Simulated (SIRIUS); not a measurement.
# TaN: 7 runs along one coordinate

System: TaN (2 atoms in the cell).
Method: Kohn-Sham DFT of a periodic cell, PBE, dojo-sr-pbe-0.4.1-standard, no spin polarisation (SIRIUS 7.10.0).

The 7 runs differ only in the geometry, by an even scaling of the cell at fixed fractional positions. The structure derives from a Materials Project entry.

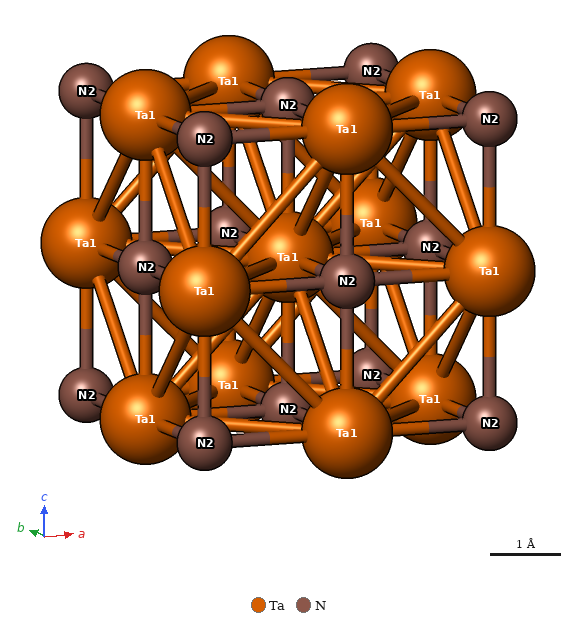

Figure 1. The structure of run 4 (ball-and-stick view of the cell 4 times as large as that of the calculation, set on its symmetry axes, seen slightly off an axis; atoms are numbered from 1 in the order of the input).

## Input of run 4
```
{
  "control": {
    "processing_unit": "cpu",
    "verbosity": 2,
    "num_bands_to_print": 16,
    "print_forces": true,
    "print_stress": true
  },
  "parameters": {
    "electronic_structure_method": "pseudopotential",
    "xc_functionals": ["XC_GGA_X_PBE", "XC_GGA_C_PBE"],
    "gk_cutoff": 9.2,
    "pw_cutoff": 18.4,
    "ngridk": [10, 10, 10],
    "shiftk": [0, 0, 0],
    "smearing": "fermi_dirac",
    "smearing_width": 0.0018374661,
    "num_bands": 16,
    "num_mag_dims": 0,
    "num_dft_iter": 100,
    "energy_tol": 1e-08,
    "density_tol": 1e-06
  },
  "iterative_solver": {
    "type": "davidson",
    "min_tolerance": 1e-10
  },
  "mixer": {
    "type": "anderson",
    "beta": 0.7,
    "max_history": 8
  },
  "settings": {
    "tol_ne": 1e-10
  },
  "unit_cell": {
    "lattice_vectors": [
      [0.0, 0.707106781187, 0.707106781187],
      [0.707106781187, 0.0, 0.707106781187],
      [0.707106781187, 0.707106781187, 0.0]
    ],
    "lattice_vectors_scale": 5.9097083415,
    "atom_coordinate_units": "lattice",
    "atom_types": ["Ta", "N"],
    "atom_files": {
      "Ta": "Ta.json",
      "N": "N.json"
    },
    "atoms": {
      "Ta": [
        [0.5, 0.5, 0.5]
      ],
      "N": [
        [0.0, 0.0, 0.0]
      ]
    }
  }
}
```

Command:
```bash
upf_to_json Ta.upf
upf_to_json N.upf
OMP_NUM_THREADS=1 sirius.scf --input=sirius.json --output=out.json --task=0
```

Lattice vectors (Å) and fractional positions of run 4:
```
   0.000000    2.211323    2.211323
   2.211323    0.000000    2.211323
   2.211323    2.211323    0.000000
Ta  0.500000  0.500000  0.500000
N   0.000000  0.000000  0.000000
```

Run 5 has the same physical settings and fractional positions; its lattice vectors (Å) are:
```
   0.000000    2.225968    2.225968
   2.225968    0.000000    2.225968
   2.225968    2.225968    0.000000
```

## Results, with one run withheld

| run | volume per atom (Å³) | free energy per atom, from the lowest run given (meV) | pressure (GPa) |
| --- | --- | --- | --- |
| 1 | 10.164 | 37.07 | 21.18 |
| 2 | 10.381 | 14.27 | 12.73 |
| 3 | 10.597 | 2.29 | 5.15 |
| 4 | 10.813 | 0.00 | −1.65 |
| 5 | 11.030 | ? | ? |
| 6 | 11.246 | 20.59 | −13.20 |
| 7 | 11.462 | 41.76 | −18.10 |

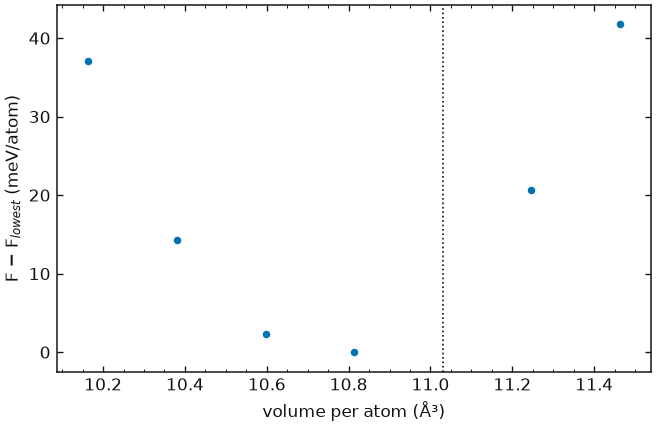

Figure 2. Free energy per atom of the runs given; the dotted line marks run 5.

What should run 5 give?

A cubic polynomial in V^(−2/3) (the Birch–Murnaghan form), fitted to the 6 runs given, misses them by at most 0.02 meV per atom. With x = V^(−2/3) − 0.20516 Å⁻², it reads F = −0.27339 − 28.307 x + 5.8932e+05 x² + 4.6788e+05 x³ (meV per atom). At run 5 it gives 6.40 meV per atom, and the run itself gives 6.40. The slope of the fit gives a pressure −dF/dV of −7.73 GPa there, and the run prints −7.74 GPa. The fit has its minimum at 10.759 Å³ per atom, where V d²F/dV² gives 328 GPa: the bulk modulus at this level, since symmetry fixes the shape and the positions.

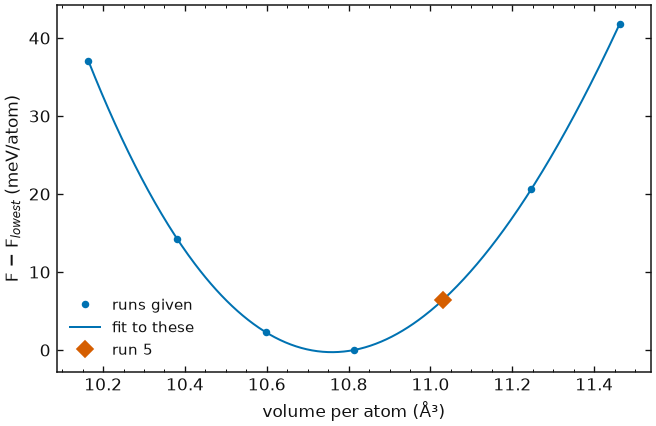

Figure 3. The fit and the withheld run.

## Some lines of the output (run 5)
```
[...]
[find] Free energy (E-TS)             :     -75.54005409 (Ha),    -151.08010819 (Ry)
[find] Efermi                         :       0.76213539
[find] Total energy                   :     -75.53984011 (Ha),    -151.07968021 (Ry)
[find] Free energy (E-TS)             :     -75.54005410 (Ha),    -151.08010819 (Ry)
[find] Efermi                         :       0.76212666
[find] Total energy                   :     -75.53984005 (Ha),    -151.07968010 (Ry)
[find] Free energy (E-TS)             :     -75.54005410 (Ha),    -151.08010820 (Ry)
[find] Efermi                         :       0.76212708
[find] Total energy                   :     -75.53984006 (Ha),    -151.07968012 (Ry)
[find] Efermi                         :       0.76212812
[find] Efermi                         :       0.76212864
[find] Efermi                         :       0.76212855
[find] Efermi                         :       0.76212853
[find] Efermi                         :       0.76212854
```

Notes: Spin–orbit coupling is left out, which matters for Ta.

Time and hardware: 7 timed runs behind this (PBE single point; inputs of 2 atoms) took 45 to 64 s of wall time each (median 51 s), on one thread of Arm Neoverse V1. The hosts were shared with other jobs.
